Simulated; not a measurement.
## Geometry relaxation, with input and output: Ba₃Ti₄O₁₁ (part 3 of 3)

Ba₃Ti₄O₁₁ (slab, 18 atoms in the cell); DFT PBEsol, scalar-relativistic, plane waves, PAW, no spin polarisation; cutoff 420 eV, 7×7×1 k-mesh, Gaussian smearing of 0.05 eV. The structure derives from an entry of the Crystallography Open Database. It belongs to a series of runs on one base structure; here: (1 0 0) slab, atoms relaxed.

Geometry of the input (Å; fractional positions):
```
3.9557  0.0000  0.0000
0.0000  4.0433  0.0000
0.0000  0.0000  26.8672
Ti 0.5000  0.5201  0.2792
O  0.5000  0.9752  0.2792
O  0.0000  0.4859  0.2792
Ba 0.0000  0.0049  0.3528
O  0.5000  0.4859  0.3528
Ti 0.5000  0.5201  0.4264
O  0.5000  0.9752  0.4264
O  0.0000  0.4859  0.4264
Ba 0.0000  0.0049  0.5000
O  0.5000  0.4859  0.5000
Ti 0.5000  0.5201  0.5736
O  0.5000  0.9752  0.5736
O  0.0000  0.4859  0.5736
Ba 0.0000  0.0049  0.6472
O  0.5000  0.4859  0.6472
Ti 0.5000  0.5201  0.7208
O  0.5000  0.9752  0.7208
O  0.0000  0.4859  0.7208
```

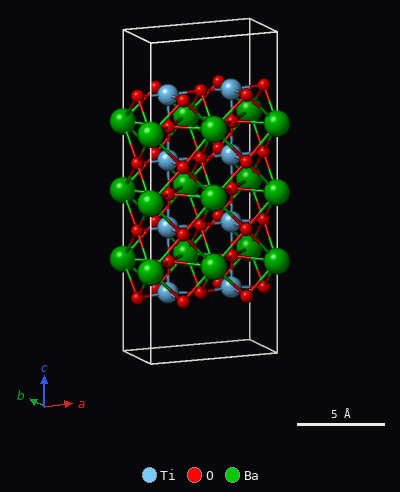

Fig. 1: The geometry at step 6 of the log (ball-and-stick view of the 2 × 1 repeat of the cell, with the vacuum cut short, seen slightly off an axis).

## Output, continued
```
  k-point 15: bands = ["-54.1101", "-54.1095", "-53.6635", "-53.6635", "-30.5717", "-30.5699", "-30.5362", "-30.5025", "-30.4946", "-30.4927", "-30.2274", "-30.2272", "-30.0957", "-30.0957", "-29.9720", "-29.9720", "-22.3777", "-22.1199", "-22.1178", "-14.6386", "-14.4683", "-14.1953", "-14.0835", "-14.0166", "-13.8923", "-13.8200", "-13.3137", "-13.3135", "-13.0551", "-13.0548", "-8.3750", "-8.2579", "-8.2214", "-8.0153", "-7.9011", "-7.8755", "-7.7691", "-7.6658", "-7.4294", "-2.3301", "-2.1771", "-1.8222", "-1.8150", "-1.7010", "-1.6397", "-1.4581", "-1.4147", "-1.3191", "-1.1545", "-1.0172", "-1.0055", "-0.8003", "-0.6768", "-0.5998", "-0.5360", "-0.2717", "-0.2592", "-0.1947", "0.0089", "0.0168", "0.1267", "0.1508", "1.0056", "1.1873", "1.4001", "1.6582", "1.6624", "1.8529", "1.8621", "1.9379", "2.7212", "2.7232", "5.6696", "5.7527", "5.9239", "6.0307", "6.1408", "6.2474", "6.3117", "6.3860", "6.4424", "6.5084", "6.7294", "6.8569", "6.8610", "6.9886", "8.1595", "8.7999", "9.1418", "9.1945"]
--- Relaxed structure (9 steps of the walk, 6 accepted, 0 SCFs on fresh bases) ---
  F+E_penalty+E_count = -33679.94457729 eV   max|allowed force component| = 9.728e-3 eV/Å
  atoms:
    - { symbol: Ti, position: [0.49999999999999994, 0.5231671677601983, 0.28340328823372557] }
    - { symbol: O, position: [0.49999999999999994, 0.9631453983117217, 0.2795536476221757] }
    - { symbol: O, position: [-4.798810624344299e-20, 0.4785121884296735, 0.2790868849456399] }
    - { symbol: Ba, position: [-2.747745316413675e-18, 0.005791103312113739, 0.34912307520978975] }
    - { symbol: O, position: [0.49999999999999994, 0.4885242756478587, 0.35254366316728847] }
    - { symbol: Ti, position: [0.49999999999999994, 0.5259069118549873, 0.4270388476720996] }
    - { symbol: O, position: [0.49999999999999994, 0.9765404513049263, 0.4264590312501995] }
    - { symbol: O, position: [6.021754940976768e-20, 0.4874872475850465, 0.42646336611381647] }
    - { symbol: Ba, position: [-1.4433503198802428e-24, 0.009418051607198684, 0.4999999980858912] }
    - { symbol: O, position: [0.49999999999999994, 0.4896345838519041, 0.5000000023938785] }
    - { symbol: Ti, position: [0.49999999999999994, 0.5259069265158183, 0.5729611542584251] }
    - { symbol: O, position: [0.49999999999999994, 0.9765404545773978, 0.5735409687904945] }
    - { symbol: O, position: [-6.021886312875182e-20, 0.4874872395694582, 0.5735366321439862] }
    - { symbol: Ba, position: [2.747743047275364e-18, 0.005791082744308379, 0.6508769217809771] }
    - { symbol: O, position: [0.49999999999999994, 0.4885242629531272, 0.6474563374746061] }
    - { symbol: Ti, position: [0.49999999999999994, 0.5231671189358624, 0.7165967098888611] }
    - { symbol: O, position: [0.49999999999999994, 0.9631453519834705, 0.7204463595770316] }
    - { symbol: O, position: [4.798534394060409e-20, 0.4785121257549277, 0.7209131113911132] }
```

## Trajectory as extended XYZ (Å, eV, eV/Å), 6 of the 9 frames kept, from step=1 to step=9
```
18
Lattice="3.9557 0.0000 0.0000 0.0000 4.0433 0.0000 0.0000 0.0000 26.8672" Properties=species:S:1:pos:R:3:forces:R:3 step=1 energy=-33679.53008
Ti    1.9779    2.1028    7.5000    0.0000   0.6617   2.3116
O     1.9779    3.9432    7.5000    0.0000  -0.7399  -0.3833
O     0.0000    1.9647    7.5000    0.0000  -0.0574  -0.4909
Ba    0.0000    0.0198    9.4779    0.0000  -0.0241  -0.7655
O     1.9779    1.9647    9.4779    0.0000   0.1334  -0.8138
Ti    1.9779    2.1028   11.4557    0.0000   0.0375   0.1021
O     1.9779    3.9432   11.4557    0.0000  -0.0253   0.0504
O     0.0000    1.9647   11.4557    0.0000   0.0025   0.0509
Ba    0.0000    0.0198   13.4336    0.0000  -0.0038   0.0000
O     1.9779    1.9647   13.4336    0.0000   0.0279   0.0000
Ti    1.9779    2.1028   15.4115    0.0000   0.0374  -0.1021
O     1.9779    3.9432   15.4115    0.0000  -0.0252  -0.0504
O     0.0000    1.9647   15.4115    0.0000   0.0025  -0.0509
Ba    0.0000    0.0198   17.3894    0.0000  -0.0241   0.7655
O     1.9779    1.9647   17.3894    0.0000   0.1334   0.8139
Ti    1.9779    2.1028   19.3672    0.0000   0.6618  -2.3117
O     1.9779    3.9432   19.3672    0.0000  -0.7400   0.3833
O     0.0000    1.9647   19.3672    0.0000  -0.0574   0.4909
18
Lattice="3.9557 0.0000 0.0000 0.0000 4.0433 0.0000 0.0000 0.0000 26.8672" Properties=species:S:1:pos:R:3:forces:R:3 step=3 energy=-33679.53749 accepted=F
Ti    1.9779    2.0982    7.6946    0.0000  -0.0511  -3.1980
O     1.9779    3.8718    7.5627    0.0000   0.5618   0.0927
O     0.0000    1.9514    7.5575    0.0000  -0.2256   0.1167
Ba    0.0000    0.0143    9.3873    0.0000   0.0227  -0.4356
O     1.9779    1.9845    9.4207    0.0000  -0.2593   3.5654
Ti    1.9779    2.1270   11.4727    0.0000   0.0738  -0.0608
O     1.9779    3.9549   11.4606    0.0000  -0.0884   0.0021
O     0.0000    1.9831   11.4610    0.0000  -0.0333  -0.0097
Ba    0.0000    0.0382   13.4336    0.0000   0.0109   0.0000
O     1.9779    1.9872   13.4336    0.0000  -0.0128   0.0000
Ti    1.9779    2.1270   15.3945    0.0000   0.0738   0.0608
O     1.9779    3.9549   15.4066    0.0000  -0.0884  -0.0021
O     0.0000    1.9831   15.4062    0.0000  -0.0333   0.0097
Ba    0.0000    0.0143   17.4799    0.0000   0.0227   0.4356
O     1.9779    1.9845   17.4465    0.0000  -0.2593  -3.5654
Ti    1.9779    2.0982   19.1726    0.0000  -0.0511   3.1980
O     1.9779    3.8718   19.3045    0.0000   0.5618  -0.0927
O     0.0000    1.9514   19.3097    0.0000  -0.2256  -0.1167
18
Lattice="3.9557 0.0000 0.0000 0.0000 4.0433 0.0000 0.0000 0.0000 26.8672" Properties=species:S:1:pos:R:3:forces:R:3 step=4 energy=-33679.92174
Ti    1.9779    2.1069    7.5973    0.0000   0.2355   0.0930
O     1.9779    3.9123    7.4838    0.0000  -0.2158   0.0171
O     0.0000    1.9549    7.4788    0.0000  -0.0644  -0.0185
Ba    0.0000    0.0172    9.3320    0.0000   0.0175   0.3216
O     1.9779    1.9782    9.4595    0.0000  -0.0005  -0.2888
Ti    1.9779    2.1140   11.4683    0.0000   0.1293   0.0926
O     1.9779    3.9465   11.4519    0.0000  -0.0934  -0.0369
O     0.0000    1.9689   11.4537    0.0000  -0.0272  -0.0445
Ba    0.0000    0.0246   13.4336    0.0000   0.0228   0.0000
O     1.9779    1.9734   13.4336    0.0000   0.0156   0.0000
Ti    1.9779    2.1140   15.3989    0.0000   0.1293  -0.0926
O     1.9779    3.9465   15.4153    0.0000  -0.0934   0.0369
O     0.0000    1.9689   15.4135    0.0000  -0.0272   0.0445
Ba    0.0000    0.0172   17.5352    0.0000   0.0175  -0.3216
O     1.9779    1.9782   17.4077    0.0000  -0.0005   0.2888
Ti    1.9779    2.1069   19.2699    0.0000   0.2355  -0.0930
O     1.9779    3.9123   19.3834    0.0000  -0.2158  -0.0171
O     0.0000    1.9549   19.3884    0.0000  -0.0644   0.0185
18
Lattice="3.9557 0.0000 0.0000 0.0000 4.0433 0.0000 0.0000 0.0000 26.8672" Properties=species:S:1:pos:R:3:forces:R:3 step=6 energy=-33679.93779 accepted=F
Ti    1.9779    2.1224    7.6181    0.0000  -0.0416  -0.1450
O     1.9779    3.9017    7.5096    0.0000  -0.0882   0.0427
O     0.0000    1.9264    7.4909    0.0000   0.0931   0.0641
Ba    0.0000    0.0297    9.3842    0.0000  -0.0185  -0.0213
O     1.9779    1.9737    9.4745    0.0000   0.0317  -0.0646
Ti    1.9779    2.1232   11.4620    0.0000   0.0314   0.2740
O     1.9779    3.9469   11.4531    0.0000  -0.0247  -0.0225
O     0.0000    1.9639   11.4513    0.0000   0.0322  -0.0135
Ba    0.0000    0.0451   13.4336    0.0000  -0.0608   0.0000
O     1.9779    1.9749   13.4336    0.0000   0.0307   0.0000
Ti    1.9779    2.1232   15.4052    0.0000   0.0314  -0.2740
O     1.9779    3.9469   15.4141    0.0000  -0.0247   0.0225
O     0.0000    1.9639   15.4160    0.0000   0.0322   0.0135
Ba    0.0000    0.0297   17.4830    0.0000  -0.0185   0.0213
O     1.9779    1.9737   17.3927    0.0000   0.0317   0.0646
Ti    1.9779    2.1224   19.2492    0.0000  -0.0416   0.1450
O     1.9779    3.9017   19.3576    0.0000  -0.0882  -0.0427
O     0.0000    1.9264   19.3763    0.0000   0.0931  -0.0641
18
Lattice="3.9557 0.0000 0.0000 0.0000 4.0433 0.0000 0.0000 0.0000 26.8672" Properties=species:S:1:pos:R:3:forces:R:3 step=7 energy=-33679.94419
Ti    1.9779    2.1137    7.6145    0.0000   0.0513  -0.0286
O     1.9779    3.8973    7.5104    0.0000  -0.0453   0.0031
O     0.0000    1.9369    7.4972    0.0000  -0.0072   0.0072
Ba    0.0000    0.0235    9.3805    0.0000  -0.0015  -0.0113
O     1.9779    1.9765    9.4713    0.0000  -0.0056   0.0148
Ti    1.9779    2.1237   11.4718    0.0000   0.0275   0.0325
O     1.9779    3.9483   11.4565    0.0000  -0.0200   0.0038
O     0.0000    1.9698   11.4567    0.0000   0.0033   0.0045
Ba    0.0000    0.0373   13.4336    0.0000  -0.0078   0.0000
O     1.9779    1.9789   13.4336    0.0000   0.0029   0.0000
Ti    1.9779    2.1237   15.3954    0.0000   0.0275  -0.0325
O     1.9779    3.9483   15.4107    0.0000  -0.0200  -0.0038
O     0.0000    1.9698   15.4105    0.0000   0.0033  -0.0045
Ba    0.0000    0.0235   17.4868    0.0000  -0.0015   0.0113
O     1.9779    1.9765   17.3959    0.0000  -0.0056  -0.0148
Ti    1.9779    2.1137   19.2528    0.0000   0.0513   0.0286
O     1.9779    3.8973   19.3569    0.0000  -0.0453  -0.0031
O     0.0000    1.9369   19.3700    0.0000  -0.0072  -0.0072
18
Lattice="3.9557 0.0000 0.0000 0.0000 4.0433 0.0000 0.0000 0.0000 26.8672" Properties=species:S:1:pos:R:3:forces:R:3 step=9 energy=-33679.94458
Ti    1.9779    2.1153    7.6143    0.0000  -0.0094  -0.0028
O     1.9779    3.8943    7.5108    0.0000   0.0043  -0.0097
O     0.0000    1.9348    7.4983    0.0000  -0.0002  -0.0046
Ba    0.0000    0.0234    9.3800    0.0000   0.0041   0.0053
O     1.9779    1.9753    9.4719    0.0000   0.0025   0.0079
Ti    1.9779    2.1264   11.4733    0.0000  -0.0008   0.0078
O     1.9779    3.9485   11.4578    0.0000  -0.0026  -0.0001
O     0.0000    1.9711   11.4579    0.0000   0.0019   0.0028
Ba    0.0000    0.0381   13.4336    0.0000  -0.0006   0.0000
O     1.9779    1.9797   13.4336    0.0000   0.0013   0.0000
Ti    1.9779    2.1264   15.3939    0.0000  -0.0008  -0.0078
O     1.9779    3.9485   15.4095    0.0000  -0.0026   0.0001
O     0.0000    1.9711   15.4093    0.0000   0.0019  -0.0028
Ba    0.0000    0.0234   17.4873    0.0000   0.0041  -0.0053
O     1.9779    1.9753   17.3954    0.0000   0.0025  -0.0079
Ti    1.9779    2.1153   19.2530    0.0000  -0.0094   0.0028
O     1.9779    3.8943   19.3564    0.0000   0.0043   0.0097
O     0.0000    1.9348   19.3689    0.0000  -0.0002   0.0046
```

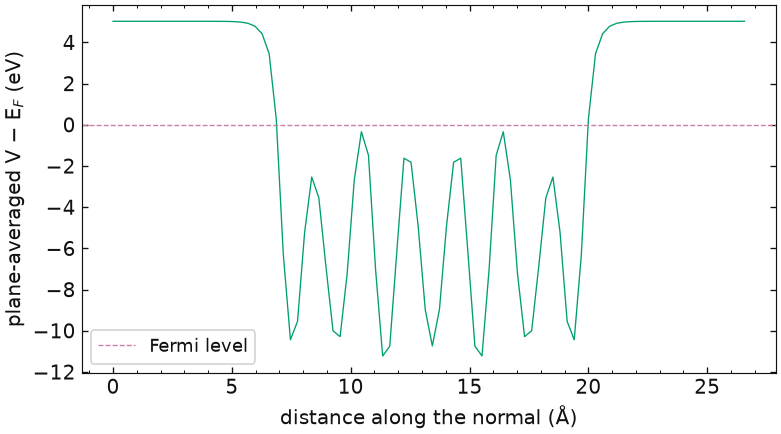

Fig. 2: Plane average of the electrostatic potential energy of an electron across the cell, from the Fermi level. The vacuum level lies 5.02 eV above the Fermi level.

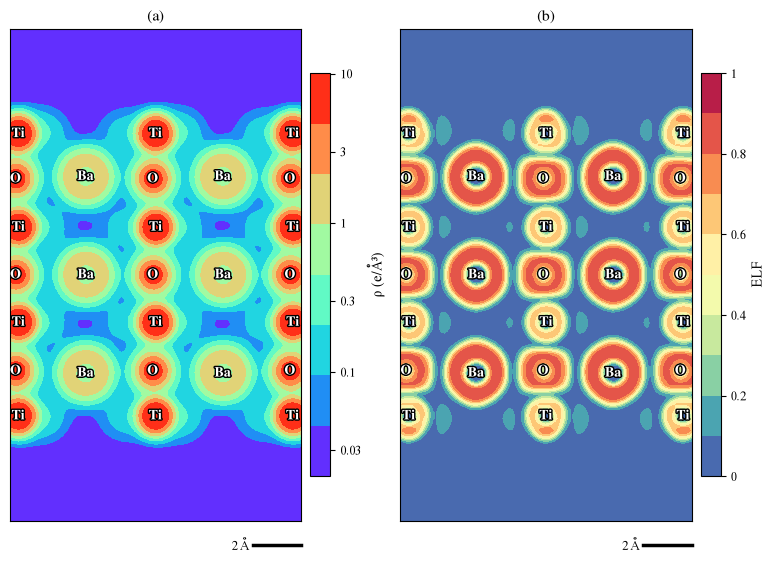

Fig. 3: (a) valence electron density; (b) ELF on the (11̄0) plane of the calculation cell, a cut from vacuum to vacuum. Atoms in the plane: Ti, Ba and O. Ti–O (1.86 Å): the density is about 0.91 e/Å³ at the midpoint; the ELF is about 0.25 at the midpoint. Ti–O (1.97 Å): ρ is about 0.68 e/Å³ halfway; the ELF is about 0.20 at the midpoint. Ti–O (2.01 Å): ρ at the midpoint is about 0.61 e/Å³; the ELF is about 0.20 at the midpoint. The density dies away to nearly zero in the vacuum. The strong features right at Ti and Ba lie inside the PAW spheres (semicore, d or f shells) and say nothing about bonding. The fields are those of the smooth PAW valence density.

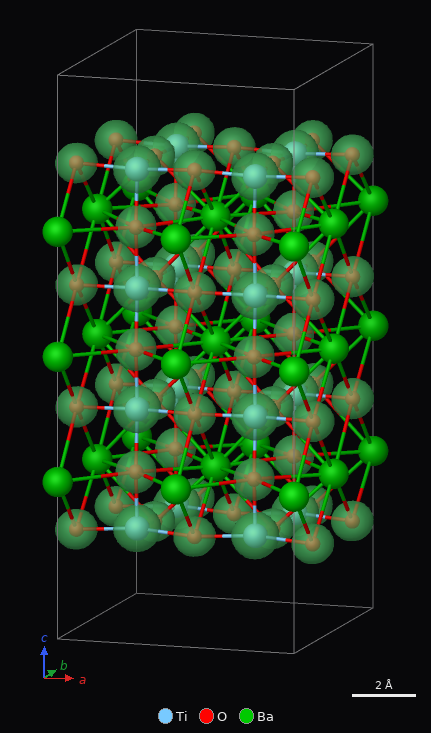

Fig. 4: Isosurface of the valence electron density at 1.5 e/Å³ (green), seen slightly off an axis. Sticks mark near contacts. At this value the density breaks into separate islands; it holds about 50 % of the electrons treated as valence (semicore included). It is pinched off along the Ti–O (1.78 Å), Ba–O (2.68 Å), Ti–O (1.82 Å) and Ti–O (1.86 Å) contacts. On the grid the lowest density along these lines, outside the cores, is 1.1 e/Å³ (Ti–O, 1.78 Å), 0.24 e/Å³ (Ba–O, 2.68 Å), 1 e/Å³ (Ti–O, 1.82 Å) and 0.9 e/Å³ (Ti–O, 1.86 Å).

## Results in brief

| quantity | value |
| --- | --- |
| outcome | converged |
| electrons treated | 144 |
| free energy | −33679.9446 eV |
| vacuum level above the Fermi level, top face | 5.02 eV |
| vacuum level above the Fermi level, bottom face | 5.02 eV |
| Fermi energy | 3.388 eV |
| gap on the k-point mesh | 1.33 eV |
| final volume | 429.72 Å³ |
| vacuum level above the Fermi level (upper face) | 5.02 eV |
| largest force (length of the vector) at the end | 0.011 eV/Å |
| wall time | 6.1 min (CPU time 12 min) |
| peak memory | 1.1 GiB |

## Notes

Warnings of the run: the exchange-correlation potential is rough where the density is thin.

Hardware: 2 threads of Intel Xeon Platinum 8375C (Ice Lake). The host was shared, and the program was a development build.
